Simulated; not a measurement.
```cif
data_structure
_symmetry_space_group_name_H-M 'P 1'
_symmetry_Int_Tables_number 1
_cell_length_a 4.6937
_cell_length_b 4.6937
_cell_length_c 21.4882
_cell_angle_alpha 90.000
_cell_angle_beta 90.000
_cell_angle_gamma 120.000
_cell_volume 409.98
loop_
_atom_site_label
_atom_site_type_symbol
_atom_site_fract_x
_atom_site_fract_y
_atom_site_fract_z
_atom_site_occupancy
Ta1 Ta 0.66667 0.33333 0.18615 1
Ta2 Ta 0.33333 0.66667 0.23074 1
Ta3 Ta 0.00000 0.00000 0.27532 1
Ta4 Ta 0.66667 0.33333 0.31644 1
Ta5 Ta 0.33333 0.66667 0.35531 1
Ta6 Ta 0.00000 0.00000 0.39502 1
Si1 Si 0.88889 0.11111 0.55185 1
```

A point of a scan over the structure, not its minimum; not relaxed (largest force 1.8 eV/Å); PAW files of the earlier set (soft_1); spin-polarised.

Method: DFT PBE, scalar-relativistic, plane waves, PAW.

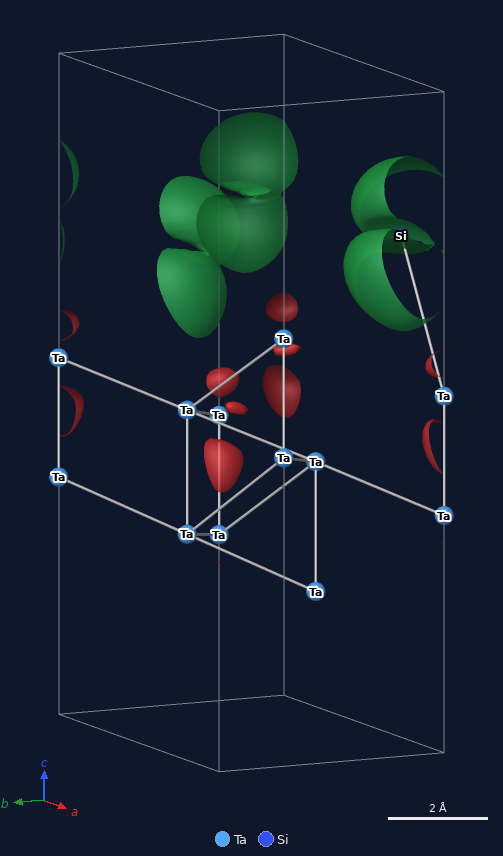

Ta6Si (slab). Isosurfaces of the spin density (up minus down) at +0.015 (green) and −0.015 e/Å³ (red), seen at an oblique angle. Sticks mark near contacts.

Describe the spin distribution.

The largest spin moments sit on Si: +0.3 μB in one cell of 7 atoms, with smaller moments on other sites: Ta (up to −0.05 μB): a single local moment. The cell of the calculation (7 atoms) carries 0.4 μB of net spin moment.

The PBE single point behind this (7 atoms in its input) took 2.3 min on one thread of Arm Neoverse V2, with a peak memory of 0.75 GiB. The command was `dft run input.yaml --threads 1 --pin off --max-ram 3072MiB --backend cpu --events-out ev --progress --plain --runs-dir out`. The host was shared, so the time is rough. The program was a development build.
